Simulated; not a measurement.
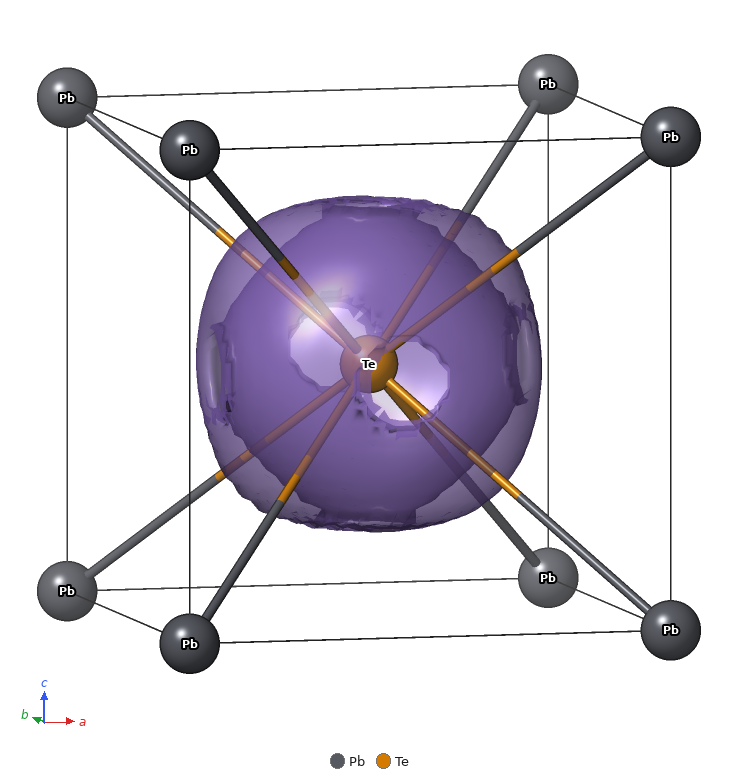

TePb. Isosurface of the ELF at 0.65 (purple), seen slightly off an axis. Only the valence region is drawn (cores and ρ < 0.01 e/Å³ removed). Sticks mark near contacts.

Space group Pm-3m; a structure from a database of computed crystals, not necessarily the ambient phase.

Computed with Kohn-Sham DFT of a periodic cell, r2SCAN0, built-in PAW.

The calculation's input:

```
crystal:
  lattice:
    - [4.002287, 0.0, 0.0]
    - [0.0, 4.002287, 0.0]
    - [0.0, 0.0, 4.002287]
  atoms:
    - { symbol: Pb, position: [0.0, 0.0, 0.0] }
    - { symbol: Te, position: [0.5, 0.5, 0.5] }
hamiltonian:
  xc: r2scan0
  pseudopotentials: { kind: paw }
kpoints:
  mp_grid: { grid: [4, 4, 4] }
scf:
  occupations: { method: fermi_dirac, width: 0.05 }
output:
  forces: true
  stress: true
  eigenvalues: true
  write_density: true
  write_potential: true
  elf: true
  volumetric_format: npy
```

Run with:

```sh
dft run input.yaml --threads 2 --pin off --max-ram 5632MiB --backend cpu --events-out ev --progress --plain --runs-dir out
```

Below, planes, directions and counts refer to the conventional cell (a = 4.00 Å, b = 4.00 Å, c = 4.00 Å, α = 90.00°, β = 90.00°, γ = 90.00°).

### Where are the electrons localised?

The ELF exceeds this value in one region wrapped around Te (its valence shell), counted in one cell of 2 atoms. Regions shared between cells count once.

Values along the shortest contacts:
Te–Pb (3.47 Å): the ELF peaks at about 0.70 in the valence shell of Te, 1.3 Å from its nucleus, and drops to about 0.20 between the two atoms.

Run time: the r2SCAN0 single point behind this (2 atoms in its input) took 19 s on 2 threads of Arm Neoverse V2, with a peak memory of 1.4 GiB. The host was shared with other jobs. The program was a development build.
